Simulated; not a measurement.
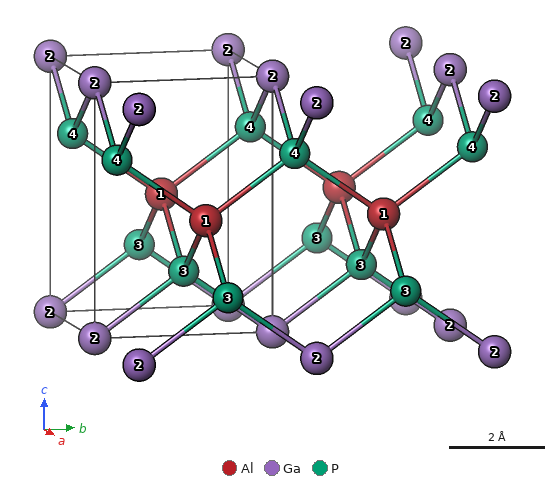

This is a crystal of AlGaP2 (built on the database structure type) at its r2SCAN-relaxed geometry. A ball-and-stick model of the cell of the calculation, repeated 2 × 2 × 1 with one cell outlined, seen slightly off an axis.

Computed with an electronic-structure code, DFT, HSE06, plane waves, PAW. Set-up: plane-wave cutoff 420 eV; k-point mesh 4 × 4 × 4; occupations fixed; no spin polarisation.

The variant: The cell is strained by −3.2 % along c and +3.4 % across it (volume +3.4 %). The atoms and the free axis were relaxed with r2SCAN under that strain, and this is a single point on that geometry.

Q: What is the effect?

A: It costs 14.6 meV per atom. The pressure goes from 0.4 to −2.7 GPa. The principal stresses (compression positive) are −0.1 GPa along c and −3.9 GPa across it. The largest forces, 0.039 eV/Å, act on P3 and P4. Near-neighbour distances before and after: Ga–P 2.368 → 2.400 Å, Al–P 2.366 → 2.393 Å. The space group stays P-4m2 (No. 115).

Drawn alike, the variant:

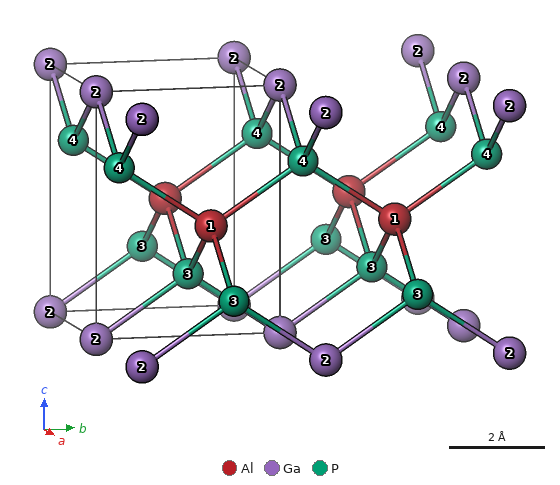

Of two timed runs behind this (HSE06 single point; inputs of 4 atoms), the shorter needed 25 s of wall time and the longer 32 s, on 4 threads of Intel Xeon Platinum 8488C (Sapphire Rapids). The hosts were shared with other jobs. The program was a development build.
